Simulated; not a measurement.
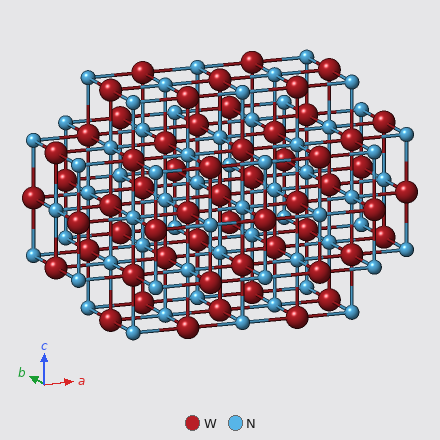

WN (space group Fm-3m, No. 225): the geometry relaxed with the program, DFT PBEsol, scalar-relativistic, plane waves, PAW.

Bonds are taken as N–W below 2.4 Å. The graph is simplified in the usual way: terminal and isolated atoms are pruned, two-connected atoms become edges.

> What kind of net remains, and which atoms are its nodes?

A uninodal 6-connected, three-periodic net: W and N are 6-connected nodes.

> Does the net have a name?

It is the pcu net, known from NaCl, ReO3 and the B-X framework of perovskite.

> Is the net interpenetrated?

It is a single net, without interpenetration.

> Give the point symbol of each node (shortest cycle at each angle).

W and N: 4^12.6^3.

> Give the first ten terms of the coordination sequence (nodes one, two, three … edges away).

W and N: 6, 18, 38, 66, 102, 146, 198, 258, 326, 402.

The simplified net, drawn on the atoms' positions. Nodes are coloured by element. Edges to nodes outside the piece are drawn as stubs.

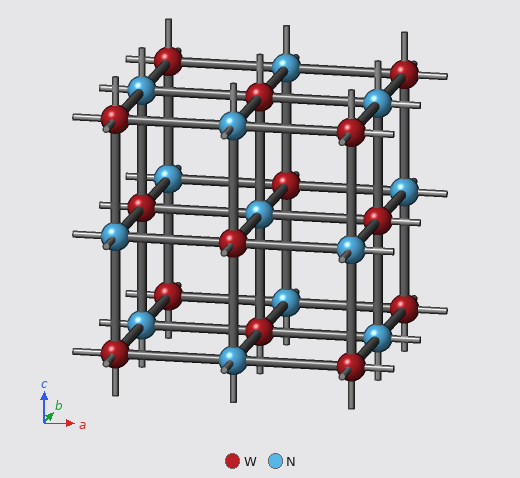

The PBEsol cell relaxation behind this (2 atoms in its input) took 6.8 s on one thread (processor not recorded). The program was a development build.
